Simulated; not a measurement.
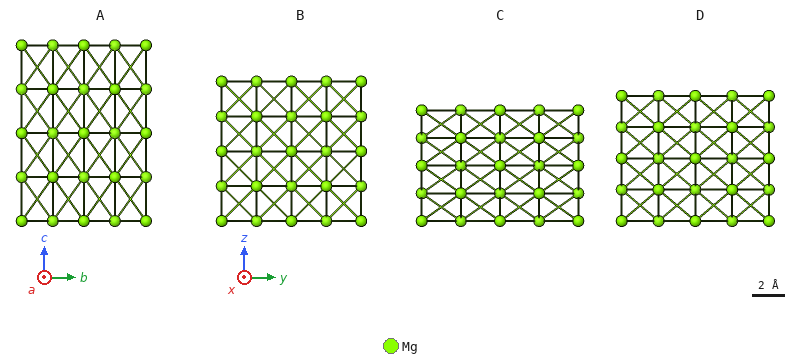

Crystalline Mg (Fm-3m): the ratio of the cell's length along z to its lengths across, counted as 1 for the reference, is changed at fixed volume (a tetragonal or Bain path), with the atoms kept at their fractional coordinates. x, y and z are the Cartesian axes of the input. A ball-and-stick model of the conventional cell (4 times the calculation's cell), repeated 2 × 2 × 2 with one cell outlined, seen along the a axis. Lengths and directions refer to the drawn axes.

Theory: DFT LDA, scalar-relativistic, plane waves, PAW. Set-up: plane-wave cutoff 420 eV; k-point mesh 20 × 20 × 20; occupations gaussian; smearing width 0.15 eV; no spin polarisation. Energies (free energies at the smearing named) are counted from the cell as listed in its source, which wasn't relaxed.

**Rank the frames from lowest to highest energy.**

Lowest first: B (the relative ratio 1.00, 0.0 meV/atom), D (the relative ratio 0.85, 7.8 meV/atom), C (the relative ratio 0.707, 16.9 meV/atom), A (the relative ratio 1.414, 185.9 meV/atom). Over the whole scan: of the computed points the lowest is at the relative ratio 1.00, 0.0 meV/atom. The unrelaxed reference is under a pressure of −1.3 GPa. The distortion takes the space group from Fm-3m to I4/mmm, except for Im-3m at 0.707. At the relative ratio 1.414 the cell of the drawing goes a 4.489 → 3.999 Å, b 4.489 → 3.999 Å, c 4.489 → 5.655 Å.

Time and hardware: 5 of the runs behind this (LDA single point) took 6.6 to 16 s of wall time each (median 11 s), on one thread (processor not recorded). Launch command: `dft run input.yaml --threads 1 --pin off --max-ram 1228MiB --backend cpu --events-out ev --progress --plain --runs-dir out`. The program was a development build.
